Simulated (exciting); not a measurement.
# A series of single points on MgH2

System: MgH2 (Fm-3m, 3 atoms in the cell).
Method: Kohn-Sham DFT of a periodic cell, PBEsol, all-electron LAPW+lo, shipped species files, no spin polarisation (exciting sodium).

The 7 runs differ only in the geometry, by an even scaling of the cell at fixed fractional positions. The structure derives from a Materials Project entry.

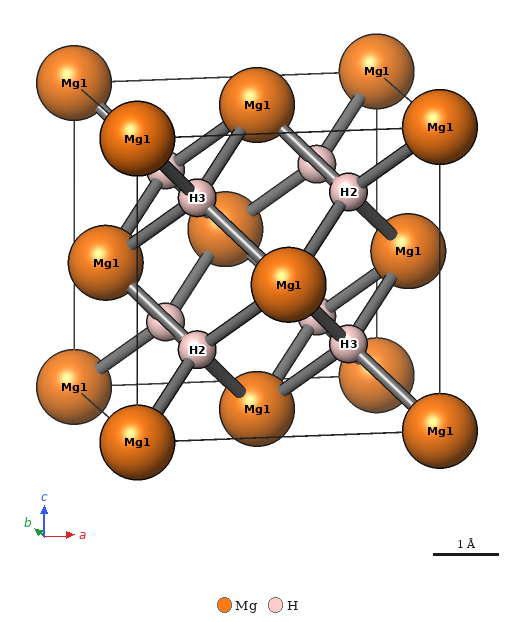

Figure 1. The structure of run 4 (ball-and-stick view of the cell 4 times as large as that of the calculation, set on its symmetry axes, seen slightly off an axis; atoms are numbered from 1 in the order of the input). An atom can appear more than once, as a periodic image.

**Input of run 4**
```
<input>
  <title>MgH2</title>
  <structure speciespath="./" tshift="false">
    <crystal scale="1">
      <basevect>0.000000000000 4.499564829402 4.499564829402</basevect>
      <basevect>4.499564829402 0.000000000000 4.499564829402</basevect>
      <basevect>4.499564829402 4.499564829402 0.000000000000</basevect>
    </crystal>
    <species speciesfile="Mg.xml" rmt="2">
      <atom coord="0.000000000000 0.000000000000 0.000000000000"/>
    </species>
    <species speciesfile="H.xml" rmt="1.1">
      <atom coord="0.250000000000 0.250000000000 0.250000000000"/>
      <atom coord="0.750000000000 0.750000000000 0.750000000000"/>
    </species>
  </structure>
  <groundstate do="fromscratch" ngridk="10 10 10" rgkmax="5" gmaxvr="14" lmaxapw="10" lmaxmat="10" lmaxvr="8" xctype="GGA_PBE_SOL" stype="Fermi Dirac" swidth="0.00183747" nempty="12" ValenceRelativity="zora" epsengy="1e-05" epspot="1e-05" maxscl="60" tforce="true" outputlevel="normal"/>
  <properties>
    <chargedensityplot>
      <plot3d>
        <box grid="17 17 17">
          <origin coord="0 0 0"/>
          <point coord="1 0 0"/>
          <point coord="0 1 0"/>
          <point coord="0 0 1"/>
        </box>
      </plot3d>
    </chargedensityplot>
    <elfplot>
      <plot3d>
        <box grid="17 17 17">
          <origin coord="0 0 0"/>
          <point coord="1 0 0"/>
          <point coord="0 1 0"/>
          <point coord="0 0 1"/>
        </box>
      </plot3d>
    </elfplot>
    <exccplot>
      <plot3d>
        <box grid="17 17 17">
          <origin coord="0 0 0"/>
          <point coord="1 0 0"/>
          <point coord="0 1 0"/>
          <point coord="0 0 1"/>
        </box>
      </plot3d>
    </exccplot>
  </properties>
</input>
```

Command:
```bash
OMP_NUM_THREADS=1 exciting_smp
```

Lattice vectors (Å) and fractional positions of run 4:
```
   0.000000    2.381067    2.381067
   2.381067    0.000000    2.381067
   2.381067    2.381067    0.000000
Mg  0.000000  0.000000  0.000000
H   0.250000  0.250000  0.250000
H   0.750000  0.750000  0.750000
```

Run 6 has the same physical settings and fractional positions; its lattice vectors (Å) are:
```
   0.000000    2.412401    2.412401
   2.412401    0.000000    2.412401
   2.412401    2.412401    0.000000
```

**Results, with one run withheld**

```tsv
run	volume per atom (Å³)	free energy per atom, from the lowest run given (meV)
1	8.460	2.99
2	8.640	0.79
3	8.820	0.00
4	9.000	0.69
5	9.180	2.63
6	9.360	?
7	9.540	9.83
```

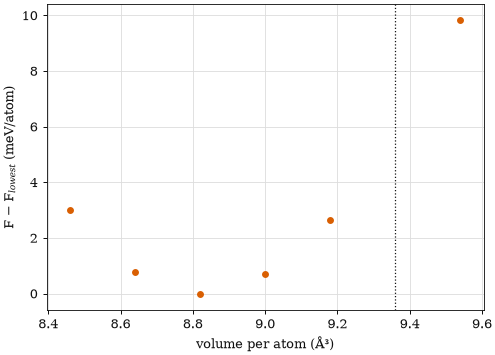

Figure 2. Free energy per atom of the runs given; the dotted line marks run 6.

Estimate the energy of run 6 from the others.

A cubic polynomial in V^(−2/3) (the Birch–Murnaghan form), fitted to the 6 runs given, misses them by at most 0.03 meV per atom. With x = V^(−2/3) − 0.23235 Å⁻², it reads F = 0.27239 − 256.69 x + 68568 x² − 77881 x³ (meV per atom). At run 6 it gives 5.70 meV per atom, and the run itself gives 5.75. The fit has its minimum at 8.821 Å³ per atom, where V d²F/dV² gives 60.3 GPa: the bulk modulus at this level, since symmetry fixes the shape and the positions.

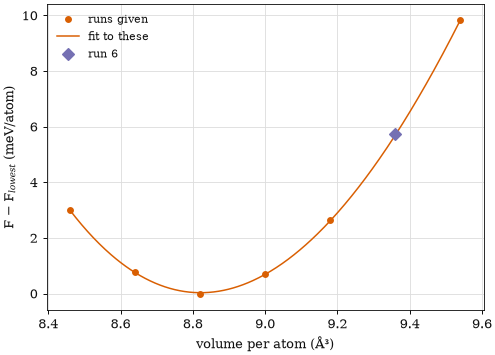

Figure 3. The fit and the withheld run.

**Some lines of the output (run 6)**
```
[...]
 Absolute change in total energy   (target) :  0.434786E-04  ( 0.100000E-04)
 Total energy                               :      -201.06558856
 Fermi energy                               :         0.12783083
 DOS at Fermi energy (states/Ha/cell)       :        10.66364630
 Absolute change in total energy   (target) :  0.140541E-04  ( 0.100000E-04)
 Total energy                               :      -201.06558818
 DOS at Fermi energy (states/Ha/cell)       :        10.66364976
 Absolute change in total energy   (target) :  0.379517E-06  ( 0.100000E-04)
 Total energy                               :      -201.06558747
 Fermi energy                               :         0.12783084
 DOS at Fermi energy (states/Ha/cell)       :        10.66365952
 Absolute change in total energy   (target) :  0.707847E-06  ( 0.100000E-04)
 Total energy                               :      -201.06558795
 DOS at Fermi energy (states/Ha/cell)       :        10.66365268
```

Wall time of the runs with 3 atoms in the input: PBEsol equation of state (6 runs), 88 s to 2.1 min each; PBEsol single point, 1.7 min. They ran on one thread of Arm Neoverse V1. This isn't a like-for-like benchmark. The hosts were shared with other jobs.
